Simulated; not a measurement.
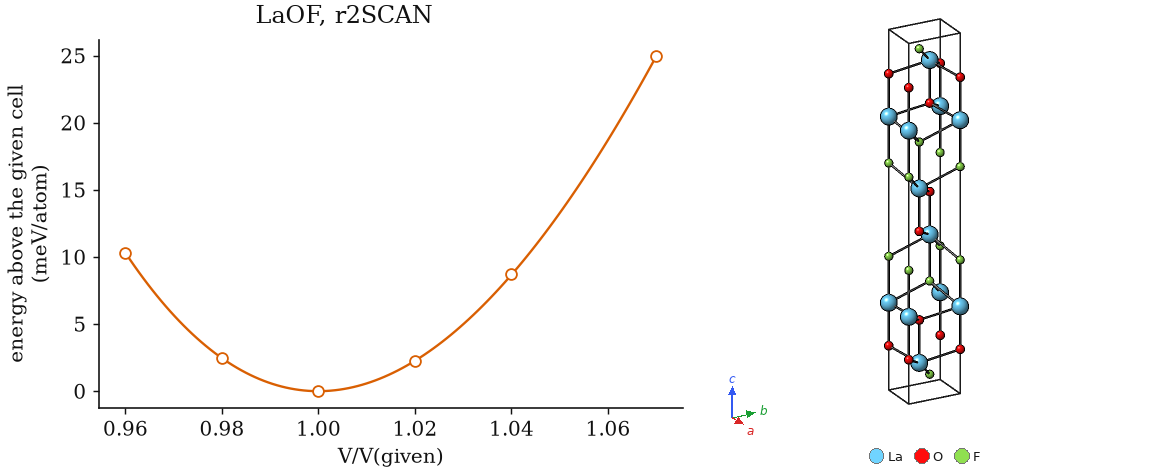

The picture above shows the energy above the given cell against V/V(given) for LaOF, space group R-3m (No. 166). The conventional cell is drawn beside the plot.

Cell as given: a = 7.134 Å, b = 7.134 Å, c = 7.134 Å, α = 32.97°, β = 32.97°, γ = 32.97°; 6 atoms.

Computed with an electronic-structure code: plane-wave density functional theory, PAW datasets, Gaussian smearing 0.05 eV: equation of state, the given cell scaled in volume with shape and atoms relaxed at each volume (as far as symmetry leaves them free); third-order Birch-Murnaghan fit. Level: r2SCAN, no spin polarisation.

- PAW set: soft_2
- wave cutoff: 500 eV
- k mesh: 8×8×8

V(given) is 15.95 Å³/atom.

> Give the fitted equation-of-state parameters.

A third-order Birch–Murnaghan fit gives V0 = 15.95 Å³/atom, B0 = 119 GPa and B′ = 5.6.

The computed values:

| V/V(given) | energy above the given cell (meV/atom) |
| --- | --- |
| 0.96 | 10.30 |
| 0.98 | 2.47 |
| 1.00 | 0.00 |
| 1.02 | 2.26 |
| 1.04 | 8.70 |
| 1.07 | 24.96 |

Wall-clock times with 6 atoms in the input, where recorded: r2SCAN single point, 79 s; r2SCAN fixed-volume relaxation (5 runs), 93 s to 2 min each. They ran on 4 threads of AMD EPYC 7571. Each time covers all that its run computed. The hosts were shared, and the program was a development build.
